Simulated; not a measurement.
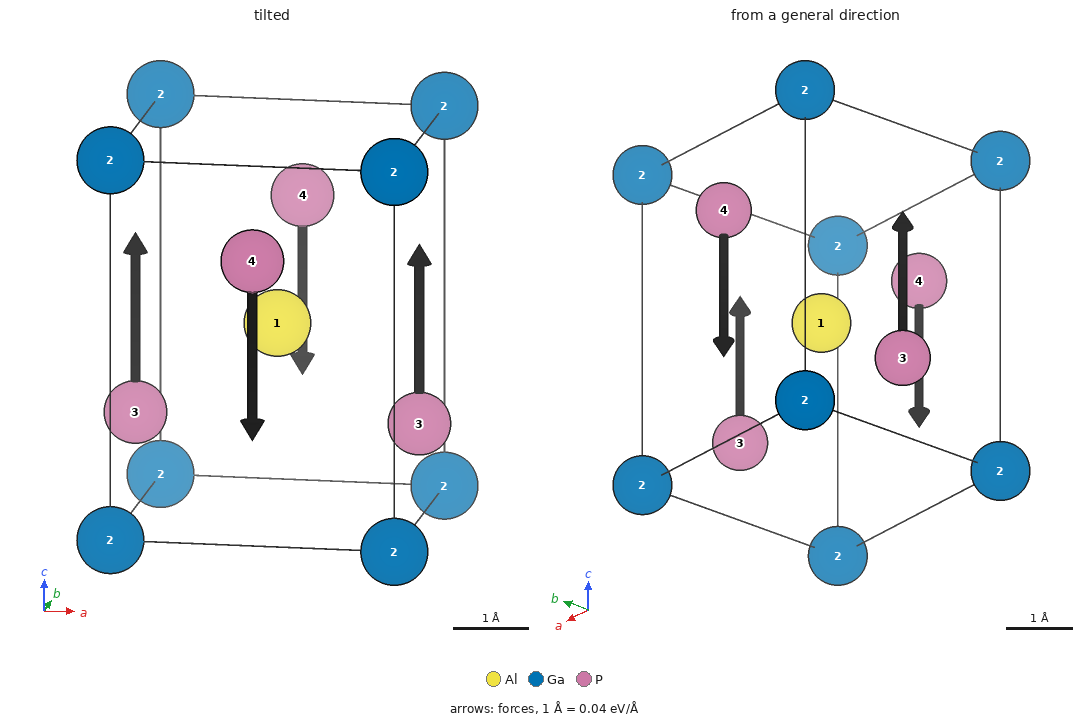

Structure drawing (spheres-only), viewed slightly off an axis and from a general direction. The frame is the simulation cell; atoms at its boundary are shown with their periodic copies. The arrows are the computed forces on the atoms.

System: AlGaP2. Theory: DFT PBE, scalar-relativistic, plane waves, PAW. Numerical settings: a 420 eV plane-wave basis, 8×8×6 k-mesh, Gaussian smearing of 0.05 eV, no spin polarisation.

Has this structure been optimised to equilibrium?

Answer. No. The atoms still feel forces of up to about 0.083 eV/Å, above a usual threshold of 0.01 to 0.03 eV/Å.

Where does the largest force act?

Answer. P3 and P4, about 0.083 eV/Å.

It goes back to a structure listed in the Materials Project. The cell was then strained or its atoms displaced on purpose. An electronic-structure calculation with the program was run on it.

Time and hardware: the PBE single point behind this (4 atoms in its input) took 13 s of wall time on one thread of Intel Xeon at 2.5 GHz (Skylake/Cascade Lake), with a peak memory of 0.41 GiB. The host was shared, and the program was a development build.
